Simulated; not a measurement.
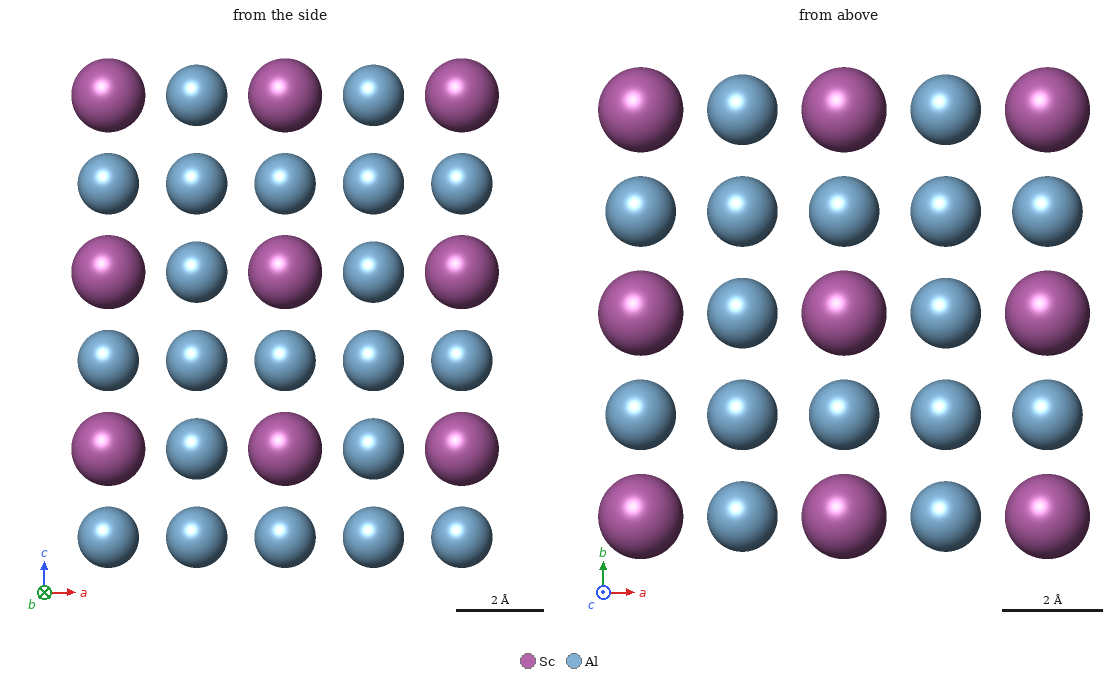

A spheres-only picture of a periodic slab, seen from the side and from above. The surface normal points up in side views; the vacuum is left out. 2×2 cells are drawn in the plane, with atoms at the edges repeated.

The cell holds 3 Sc, 9 Al.

How is each face terminated?

Answer. The top face ends in Al and Sc, the bottom face in Al. The faces differ, so the slab can carry a dipole.

How far apart are the outermost atoms along the normal?

Answer. About 10 Å from the lowest to the highest atom.

Give the sequence of planes from the top.

Answer. Six planes: ScAl / Al / ScAl / Al / ScAl / Al.

Provenance: a structure listed in the Materials Project. The crystal was then opened or pressed together across a cut. A calculation with the program used it as input.

The PBE single point behind this (12 atoms in its input) took 40 s of wall time on 2 threads of Arm Neoverse V1, with a peak memory of 0.88 GiB. The host was shared, and the program was a development build.
